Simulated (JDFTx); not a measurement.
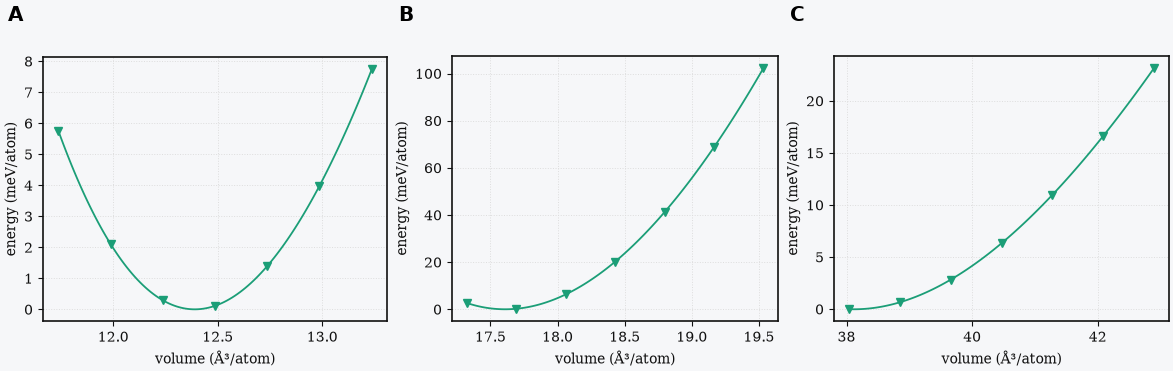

Each panel shows the energy against volume for one of these solids: CsBr, Pm-3m (No. 221); NaF, Fm-3m (No. 225); Nb, Im-3m (No. 229).

Computed with JDFTx 1.7.0 (patched build): plane-wave DFT, no spin polarisation; energies at scaled volumes of the given cell, shape and fractions fixed, counted from the fit's minimum, third-order Birch-Murnaghan fit. Level: PBEsol.

Q: Which panel belongs to which solid?

A: A is NaF (energy from 0.11 meV/atom to 7.74 meV/atom, V0 12.39 Å³/atom, B0 48.5 GPa); B is Nb (energy from 0 meV/atom to 102 meV/atom, V0 17.61 Å³/atom, B0 181 GPa); C is CsBr (energy from 0.01 meV/atom to 23.13 meV/atom, V0 38.12 Å³/atom, B0 15.9 GPa).

For CsBr, limits of the calculation: the fit and the printed pressures may not fully agree, or the minimum may lie near the end of the range.
